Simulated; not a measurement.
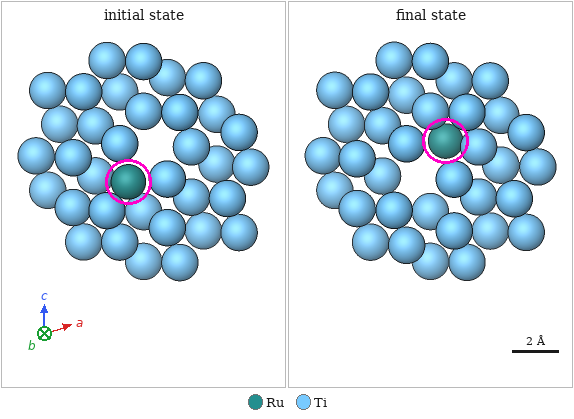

The two relaxed end points of a path for a defect cell of composition Ti16Ru (17 atoms in the cell). A spheres-only model of the atoms within 5.4 Å of the middle of the path, seen along the b axis. The moving atom is ringed, with any periodic copies.

All numbers below come from DFT PBE, scalar-relativistic, plane waves, PAW.

The input:
```yaml
crystal:
  lattice:
    - [-2.2897681512, 3.9659947755, -5.6643452928]
    - [4.5795363024, 0.0, -5.6643452928]
    - [-2.2897681512, -3.9659947755, -5.6643452928]
  atoms:
    - { symbol: Ru, position: [0.1445179008, 0.1445179008, 0.1445179008] }
    - { symbol: Ti, position: [-0.0040091482, -0.0040091482, -0.0040091482] }
    - { symbol: Ti, position: [0.8340045832, 0.8340045832, 0.8340045832] }
    - { symbol: Ti, position: [0.6669300383, 0.6669300383, 0.6669300383] }
    - { symbol: Ti, position: [0.5029224886, 0.5029224886, 0.5029224886] }
    - { symbol: Ti, position: [0.0844704411, 0.7608711325, 0.4160291279] }
    - { symbol: Ti, position: [0.9153418366, 0.5837786467, 0.2506592172] }
    - { symbol: Ti, position: [0.7608711325, 0.4160291279, 0.0844704411] }
    - { symbol: Ti, position: [0.5837786467, 0.2506592172, 0.9153418366] }
    - { symbol: Ti, position: [0.4160291279, 0.0844704411, 0.7608711325] }
    - { symbol: Ti, position: [0.2506592172, 0.9153418366, 0.5837786467] }
    - { symbol: Ti, position: [0.7608711325, 0.0844704411, 0.4160291279] }
    - { symbol: Ti, position: [0.5837786467, 0.9153418366, 0.2506592172] }
    - { symbol: Ti, position: [0.4160291279, 0.7608711325, 0.0844704411] }
    - { symbol: Ti, position: [0.2506592172, 0.5837786467, 0.9153418366] }
    - { symbol: Ti, position: [0.0844704411, 0.4160291279, 0.7608711325] }
    - { symbol: Ti, position: [0.9153418366, 0.2506592172, 0.5837786467] }
basis:
  ecutwfc: 420
  xc_grid: 2
kpoints:
  mp_grid: { grid: [4, 4, 4], shift: [0.5, 0.5, 0.5] }
hamiltonian:
  xc: pbe
scf:
  occupations: { method: gaussian, width: 0.1 }
output:
  forces: true
neb:
  images: 5
  f_tol: 0.05
  max_iterations: 70
  order_check: false
  final_atoms:
    - { symbol: Ru, position: [0.3554827994, 0.3554827994, 0.3554827994] }
    - { symbol: Ti, position: [-0.0029225497, -0.0029225497, -0.0029225497] }
    - { symbol: Ti, position: [0.833069883, 0.833069883, 0.833069883] }
    - { symbol: Ti, position: [0.665995391, 0.665995391, 0.665995391] }
    - { symbol: Ti, position: [0.5040091768, 0.5040091768, 0.5040091768] }
    - { symbol: Ti, position: [0.0839708189, 0.739128882, 0.4155295464] }
    - { symbol: Ti, position: [0.9162211924, 0.5846582123, 0.2493406645] }
    - { symbol: Ti, position: [0.739128882, 0.4155295464, 0.0839708189] }
    - { symbol: Ti, position: [0.5846582123, 0.2493406645, 0.9162211924] }
    - { symbol: Ti, position: [0.4155295464, 0.0839708189, 0.739128882] }
    - { symbol: Ti, position: [0.2493406645, 0.9162211924, 0.5846582123] }
    - { symbol: Ti, position: [0.739128882, 0.0839708189, 0.4155295464] }
    - { symbol: Ti, position: [0.5846582123, 0.9162211924, 0.2493406645] }
    - { symbol: Ti, position: [0.4155295464, 0.739128882, 0.0839708189] }
    - { symbol: Ti, position: [0.2493406645, 0.5846582123, 0.9162211924] }
    - { symbol: Ti, position: [0.0839708189, 0.4155295464, 0.739128882] }
    - { symbol: Ti, position: [0.9162211924, 0.2493406645, 0.5846582123] }
```

Command:
```bash
dft run input.yaml --threads 4 --pin off --max-ram 8192MiB --backend cpu --events-out ev --progress --plain --runs-dir out
```

Question: What barrier does the band find between them, and by what path?

Answer: The barrier is about 1.45 eV in both directions, with image 3 at the top; the ends have the same energy. The Ru atom travels furthest, 3.58 Å from end to end, along [1 1 1], on a straight line. At the highest image its nearest neighbour (Ti) is 2.66 Å away, against 2.52 Å at the start, and the surrounding atoms stand up to 0.10 Å off the mean of their end positions. The band converged in 4 iterations, with a climbing image at the top.

Energies of the converged images:

| image | path (Å) | E (eV) |
| --- | --- | --- |
| 0 | 0.00 | 0.000 |
| 1 | 0.60 | 0.114 |
| 2 | 1.20 | 0.747 |
| 3 | 1.80 | 1.453 |
| 4 | 2.40 | 0.747 |
| 5 | 3.00 | 0.114 |
| 6 | 3.60 | 0.000 |

The geometry at the top of the path:

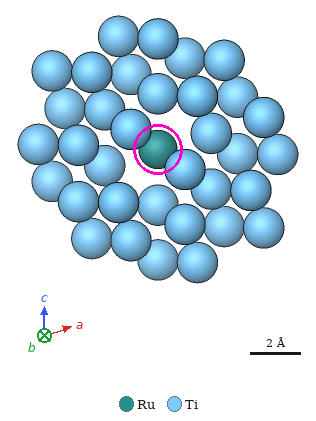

Limits of the set-up: the periodic images lie only 7.3 Å apart, so the values are limited by the cell's size.

Cost: 25 min on 4 threads of Arm Neoverse V1, with other jobs on the host, peak memory 4.9 GiB.
